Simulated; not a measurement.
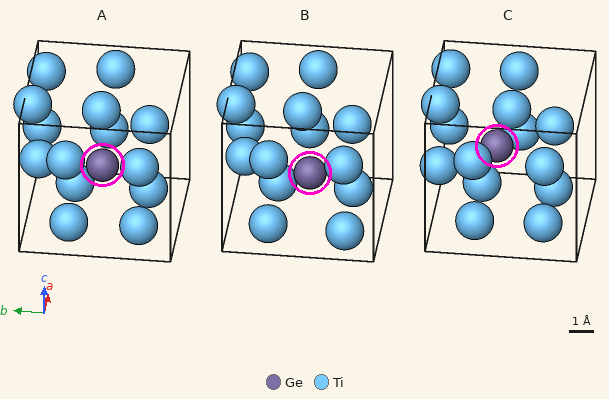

3 geometries from a converged minimum-energy path of a defect cell of composition Ti$_{14}$Ge (15 atoms in the cell), shuffled. Style: spheres-only. Shown: the simulation cell (origin moved), from a free direction. The moving atom is ringed, with any periodic copies.

Computed with DFT PBE, scalar-relativistic, plane waves, PAW. Settings: plane-wave cutoff 420 eV; k-point mesh 4 × 4 × 4; Gaussian smearing 0.1 eV; 5 movable images; climbing image.

Which of them lies highest in energy?

C. In order along the path, whose images run from 0 to 6: B (image 0, 0.00 eV), A (image 1, +0.33 eV), C (image 3, +1.51 eV). The Ge atom travels furthest, 2.76 Å from end to end, along [1 1 1], on a straight line. At the highest image its nearest neighbour (Ti) is 2.60 Å away, against 2.75 Å at the start, and the surrounding atoms stand up to 0.24 Å off the mean of their end positions.

Limits of the set-up: the periodic images lie only 6.5 Å apart, so the values are limited by the cell's size.

A run of the PBE path search behind this (15 atoms in its input) needed 14 min on 4 threads of Intel Xeon Platinum 8488C (Sapphire Rapids), with a peak memory of 4.1 GiB. The host was shared, and the program was a development build.
